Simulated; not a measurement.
**Single-point calculation of NbN (part 1 of 3)**

System: NbN (Fm-3m, 4 atoms in the cell).
Method: DFT PBEsol+U, non-collinear, scalar-relativistic, plane waves, PAW, Ueff = 8 eV on Nb atom 1 d; Ueff = 8 eV on Nb atom 3 d.

The structure derives from an entry of the Crystallography Open Database. It belongs to a series of runs on one base structure; here: canted directions held. Figures and captions count atoms from 1; the log counts them from 0 in places.

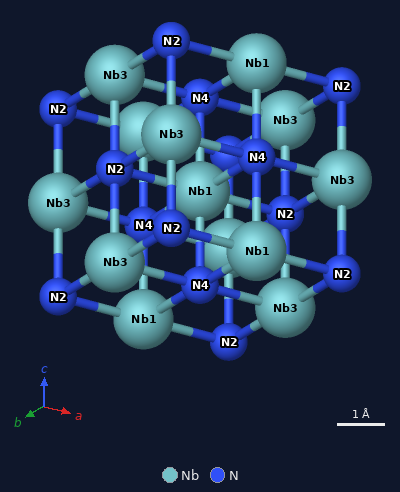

Fig. 1: The structure (ball-and-stick view of the cell 2 times as large as that of the calculation, set on its symmetry axes, seen at an oblique angle; atoms are numbered from 1 in the order of the input).

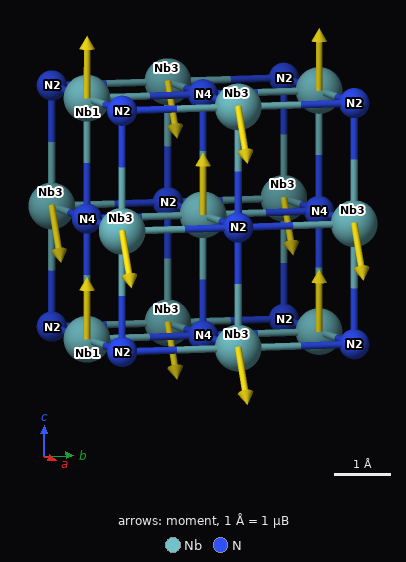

Fig. 2: Magnetic moments of the sites as yellow arrows (ball-and-stick view of the cell 2 times as large as that of the calculation, set on its symmetry axes, seen slightly off an axis; atoms are numbered from 1 in the order of the input); small moments hardly show. Site moments: Nb1, Nb3 (1.14 μB); N2, N4 (0.06 μB). They are counted near the atoms and needn't add up to the moment of the cell.

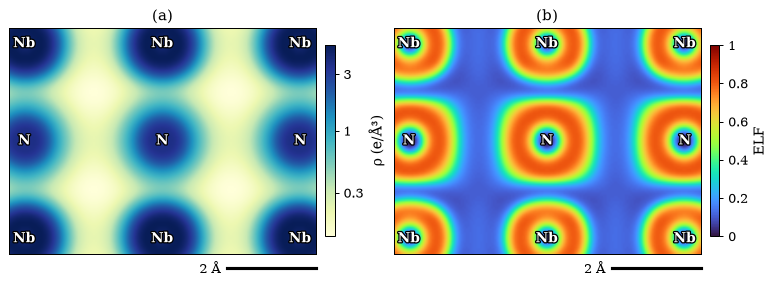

Fig. 3: (a) valence electron density; (b) ELF on the (11̄0) plane of the calculation cell. Atoms in the plane: Nb and N. Nb–N (2.19 Å): the density is about 0.55 e/Å³ at the midpoint; the ELF is about 0.15 at the midpoint (a polar contact without a shared pair, in a metal). Away from the nuclei the density in this plane falls to 0.13 e/Å³ at its lowest. The strong features right at Nb lie inside the PAW spheres (semicore, d or f shells) and say nothing about bonding. The plotted fields are those of the smooth pseudo-waves, so they aren't physical inside the PAW spheres.

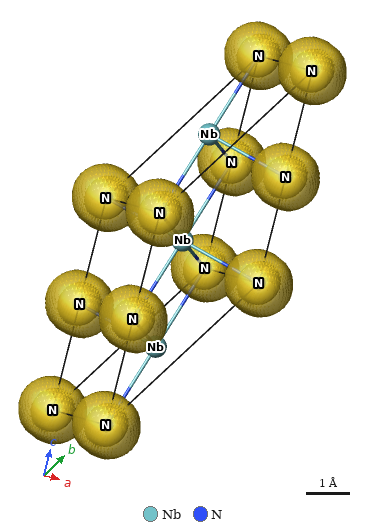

Fig. 4: Isosurface of the electron localisation function at 0.75 (yellow), seen slightly off an axis. Core shells and regions of very low density are left out. Sticks mark near contacts. The outline is the calculation cell. Along the contacts the grid gives the following. Nb–N (2.19 Å): the ELF is about 0.15 at the midpoint (no shared pair; the contact is polar).

The input and output of the run follow.

Input file:
```yaml
crystal:
  lattice:
    - [0.0, 2.19450073, 2.19450073]
    - [4.38900146, 2.19450073, 2.19450073]
    - [4.38900146, 4.38900146, 0.0]
  atoms:
    - { symbol: Nb, position: [0.5, 0.5, 0.0], spin: 2.0, spin_axis: [0.0, 0.0, 1.0] }
    - { symbol: "N", position: [0.0, 0.0, 0.0] }
    - { symbol: Nb, position: [0.5, 0.5, 0.5], spin: 2.0, spin_axis: [0.5, 0.0, -0.866025] }
    - { symbol: "N", position: [0.0, 0.0, 0.5] }
basis:
  ecutwfc: 420
  ecutrho_ratio: 4
kpoints:
  mp_grid: { grid: [7, 7, 7] }
hamiltonian:
  xc: pbesol
  hubbard:
    sites:
      - { site: 0, l: d, u_eff: 8.0, starting_ns: [{ occupation_matrix: s0 }] }
      - { site: 2, l: d, u_eff: 8.0, starting_ns: [{ occupation_matrix: s2 }] }
    occupation_matrices:
      s0:
        spinor_matrix:
          - [[0.02, 0.0], [0.0, 0.0], [0.0, 0.0], [0.0, 0.0], [0.0, 0.0], [0.0, 0.0], [0.0, 0.0], [0.0, 0.0], [0.0, 0.0], [0.0, 0.0]]
          - [[0.0, 0.0], [0.97, 0.0], [0.0, 0.0], [0.0, 0.0], [0.0, 0.0], [0.0, 0.0], [0.0, 0.0], [0.0, 0.0], [0.0, 0.0], [0.0, 0.0]]
          - [[0.0, 0.0], [0.0, 0.0], [0.02, 0.0], [0.0, 0.0], [0.0, 0.0], [0.0, 0.0], [0.0, 0.0], [0.0, 0.0], [0.0, 0.0], [0.0, 0.0]]
          - [[0.0, 0.0], [0.0, 0.0], [0.0, 0.0], [0.02, 0.0], [0.0, 0.0], [0.0, 0.0], [0.0, 0.0], [0.0, 0.0], [0.0, 0.0], [0.0, 0.0]]
          - [[0.0, 0.0], [0.0, 0.0], [0.0, 0.0], [0.0, 0.0], [0.97, 0.0], [0.0, 0.0], [0.0, 0.0], [0.0, 0.0], [0.0, 0.0], [0.0, 0.0]]
          - [[0.0, 0.0], [0.0, 0.0], [0.0, 0.0], [0.0, 0.0], [0.0, 0.0], [0.02, 0.0], [0.0, 0.0], [0.0, 0.0], [0.0, 0.0], [0.0, 0.0]]
          - [[0.0, 0.0], [0.0, 0.0], [0.0, 0.0], [0.0, 0.0], [0.0, 0.0], [0.0, 0.0], [0.02, 0.0], [0.0, 0.0], [0.0, 0.0], [0.0, 0.0]]
          - [[0.0, 0.0], [0.0, 0.0], [0.0, 0.0], [0.0, 0.0], [0.0, 0.0], [0.0, 0.0], [0.0, 0.0], [0.02, 0.0], [0.0, 0.0], [0.0, 0.0]]
          - [[0.0, 0.0], [0.0, 0.0], [0.0, 0.0], [0.0, 0.0], [0.0, 0.0], [0.0, 0.0], [0.0, 0.0], [0.0, 0.0], [0.02, 0.0], [0.0, 0.0]]
          - [[0.0, 0.0], [0.0, 0.0], [0.0, 0.0], [0.0, 0.0], [0.0, 0.0], [0.0, 0.0], [0.0, 0.0], [0.0, 0.0], [0.0, 0.0], [0.02, 0.0]]
      s2:
        spinor_matrix:
          - [[0.02, 0.0], [0.0, 0.0], [0.0, 0.0], [0.0, 0.0], [0.0, 0.0], [0.0, 0.0], [0.0, 0.0], [0.0, 0.0], [0.0, 0.0], [0.0, 0.0]]
          - [[0.0, 0.0], [0.08364, 0.0], [0.0, 0.0], [0.0, 0.0], [0.0, 0.0], [0.0, 0.0], [0.2375, 0.0], [0.0, 0.0], [0.0, 0.0], [0.0, 0.0]]
          - [[0.0, 0.0], [0.0, 0.0], [0.02, 0.0], [0.0, 0.0], [0.0, 0.0], [0.0, 0.0], [0.0, 0.0], [0.0, 0.0], [0.0, 0.0], [0.0, 0.0]]
          - [[0.0, 0.0], [0.0, 0.0], [0.0, 0.0], [0.02, 0.0], [0.0, 0.0], [0.0, 0.0], [0.0, 0.0], [0.0, 0.0], [0.0, 0.0], [0.0, 0.0]]
          - [[0.0, 0.0], [0.0, 0.0], [0.0, 0.0], [0.0, 0.0], [0.08364, 0.0], [0.0, 0.0], [0.0, 0.0], [0.0, 0.0], [0.0, 0.0], [0.2375, 0.0]]
          - [[0.0, 0.0], [0.0, 0.0], [0.0, 0.0], [0.0, 0.0], [0.0, 0.0], [0.02, 0.0], [0.0, 0.0], [0.0, 0.0], [0.0, 0.0], [0.0, 0.0]]
          - [[0.0, 0.0], [0.2375, 0.0], [0.0, 0.0], [0.0, 0.0], [0.0, 0.0], [0.0, 0.0], [0.90636, 0.0], [0.0, 0.0], [0.0, 0.0], [0.0, 0.0]]
          - [[0.0, 0.0], [0.0, 0.0], [0.0, 0.0], [0.0, 0.0], [0.0, 0.0], [0.0, 0.0], [0.0, 0.0], [0.02, 0.0], [0.0, 0.0], [0.0, 0.0]]
          - [[0.0, 0.0], [0.0, 0.0], [0.0, 0.0], [0.0, 0.0], [0.0, 0.0], [0.0, 0.0], [0.0, 0.0], [0.0, 0.0], [0.02, 0.0], [0.0, 0.0]]
          - [[0.0, 0.0], [0.0, 0.0], [0.0, 0.0], [0.0, 0.0], [0.2375, 0.0], [0.0, 0.0], [0.0, 0.0], [0.0, 0.0], [0.0, 0.0], [0.90636, 0.0]]
    ns_hold: { iters: 8 }
scf:
  occupations: { method: gaussian, width: 0.05 }
  lower_state_search: "off"
  max_iter: 150
output:
  forces: true
  stress: true
  eigenvalues: true
  populations: true
  hubbard: { sites: [{ site: 0, l: d }, { site: 2, l: d }] }
  write_density: true
  write_potential: true
  elf: true
  volumetric_format: npy
magnetization:
  noncollinear: true
  spin_orbit: false
  spin_locking: { lock_directions: true }
```

Run as:
```bash
dft run input.yaml --threads 2 --pin off --max-ram 3072MiB --backend cpu --events-out ev --progress --plain --runs-dir out
```

Output:
```
Warning: output.stress: scf.convergence.dr2_threshold = 1e-7 eV (the SCF's general default) is looser than the 4e-10 eV advised for a printed stress (1e-10 eV for each atom of the cell: 4). What an SCF threshold leaves in a stress goes as its square root, and in the free energy as the threshold itself, and one threshold admits the most on a small cell: of the crystals measured, under no hybrid functional and no lock of the moments, on runs that ended without the residual-converged pass, on stresses that held no estimate of that error, the worst erred by over 100 MPa in a component at 1e-7 eV an atom and by under 5 at 1e-10. Set scf.convergence.dr2_threshold to 4e-10 eV or tighter. The threshold is an SCF's pass mark: one that does not reach it within its budget of iterations ends unconverged, or closes short of it on a stop that the run arms, and scf.convergence.dr2_threshold's page says what that costs each kind of run
Warning: output.stress: the lock of the moments that magnetization.spin_locking holds to the close lets an SCF meet its threshold on dr2 anywhere within the lock's freeze window, and the stress can move with the moments there: no threshold on dr2 bounds that. The window is the square root of the freeze energy over magnetization.spin_locking.lambda. Set magnetization.spin_locking.freeze_energy_tol to 1e-7 of magnetization.spin_locking.lambda or tighter (1e-7 eV at magnetization.spin_locking.lambda's default), and hold the SCF's own gates tight with it: the threshold on dr2 and, on a non-collinear run, whose gate on the magnetisation can be let go, scf.convergence.magnetization_residual_energy_tol, under 2e-7 eV over the cell's volume in cubic angstroms (a run under these bars is not thereby shown to hold its stress)
basis.fft_grid_basis auto: the FFT boxes are laid along the combinations [[1, 0, 0], [-1, 1, 0], [0, -1, 1]] of the cell's own vectors, 3.103, 4.389 and 3.103 Å long. The dense box has 24×30×24 points. Along the cell's own vectors, as sized, it would have 24×36×45, 2.25 times as many. basis.fft_grid_basis: typed keeps the cell's own vectors: state it where this run's energies or levels are differenced outside the engine with another run's, or held beside a run that keeps those vectors. Those combinations have planes normal to reciprocal vector 3, as the cell's own vectors have. Each planar average written beside output.write_density, output.write_potential has a row for each plane of the box: 24. The volumetric files lie along those combinations, not along the cell's own vectors: a cube or XSF file states them, and fields.json those of NumPy files.
Nb: projections on atomic orbitals take those of the free atom [Ar 3d10] 4s2 4p6 4d4 5s1, of charge +0.00 (hamiltonian.pseudopotentials.projection_atoms); the dataset's partial waves leave at most 4.9e-6 of an orbital's norm unspanned inside its sphere
N: projections on atomic orbitals take those of the free atom [He] 2s2 2p3, of charge +0.00 (hamiltonian.pseudopotentials.projection_atoms); the dataset's partial waves leave at most 9.3e-9 of an orbital's norm unspanned inside its sphere
Engine: dft, aarch64-unknown-linux-gnu
Pseudopotentials: kind: paw
Pseudopotential: Nb, paw, valence charge 13, recommended cutoff 420 eV (normal), Nb.paw
Pseudopotential: N, paw, valence charge 5, recommended cutoff 420 eV (normal), N.paw
Functional definition: PBEsol
  exchange = pbesol_x
  correlation = pbesol_c
Crystal: 4 atoms, lattice volume = 42.273 Å³
Basis set: ecut = 420 eV, 823 PW (Γ), FFT grids on a1, −a1+a2, −a2+a3, exchange–correlation on 48×60×48 points (8 copies of the dense FFT grid, shifted against one another)
Bands: 44, of which v1, the nominal top of the filled ones, is band 36 counted from 1 (35 counted from 0)
Symmetry: 2 space group operations + 2 with time reversal
Magnetic group: BNS 12.62 (UNI 69), of the structure as read, at distance tolerance 3.5e-5 Å
k-points: 100 of 343 (time reversal used)
Non-local potential: Nb, projectors of the file, l = 0: 3, l = 1: 2, l = 2: 2, l = 3: 1
Non-local potential: N, projectors of the file, l = 0: 2, l = 1: 2, l = 2: 1
PAW form: soft (Blöchl's): semilocal exchange-correlation on the pseudo side does not see the compensation charge
PAW frozen core: Nb, regenerated for the run's functional, and the local potential with it (the file was generated under x = pbe(κ = 0.804, μ = 0.2195149727645171), c = pbe(β = 0.06672455060314922))
PAW frozen core: N, regenerated for the run's functional, and the local potential with it (the file was generated under x = pbe(κ = 0.804, μ = 0.2195149727645171), c = pbe(β = 0.06672455060314922))
PAW one-centre angular grid: Nb, 590 points (default); XC on 64 Gauss nodes
PAW one-centre angular grid: N, 110 points (default); XC on 64 Gauss nodes
Initial density: superposition of atomic densities (chi_scale 0.1, normalization cell, long waves kept (reshape's long-wave potential 0.00 eV rms))
Starting moments: Σ|m| = 4 μB on 2 of 4 sites
Initial wavefunctions: pseudopotential atomic-orbital guess
Functional: x = pbesol(κ = 0.804, μ = 0.12345679012345678), c = pbesol(β = 0.046)
```

The run behind this (4 atoms in its input) needed 5.4 min of wall time on 2 threads of Arm Neoverse N1, with a peak memory of 0.62 GiB. The host was shared, and the program was a development build.
